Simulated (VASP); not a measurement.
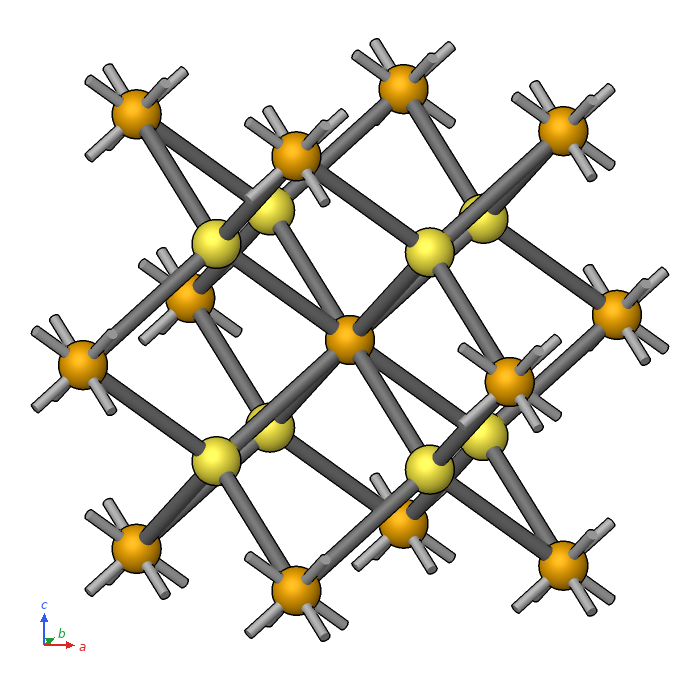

A cut-out of a periodic net derived from a crystal structure. Nodes are coloured by topological kind. Edges to nodes outside the piece are drawn as stubs.

### What net is this?

A binodal (4,8)-connected, three-periodic net. It is the flu net, known from fluorite.

### Give point symbol and coordination sequence of each kind of node.

4-connected node: 4^6, sequence 4, 22, 24, 82, 64, 182; 8-connected node: 4^12.6^12.8^4, sequence 8, 12, 48, 42, 128, 92.

Where the net comes from. System Li₂Se (space group Fm-3m, No. 225); source of the atomic positions: the end point of a relaxation with VASP 6.6.1, VASP Kohn-Sham DFT of a periodic cell, RPBE, VASP PAW PBE potentials, recommended. Bonds are taken as Li–Se below 3 Å. The graph is simplified in the usual way: terminal and isolated atoms are pruned, two-connected atoms become edges. Li is a 4-connected node; Se is an 8-connected node, in the ratio 2:1.

Cost: the RPBE cell relaxation behind this (3 atoms in its input) needed 44 s of wall time on one MPI rank of Intel Xeon Platinum 8375C (Ice Lake). Launch command: `mpirun -np 1 vasp_std > vasp.out`. The host was shared, so the time is rough.
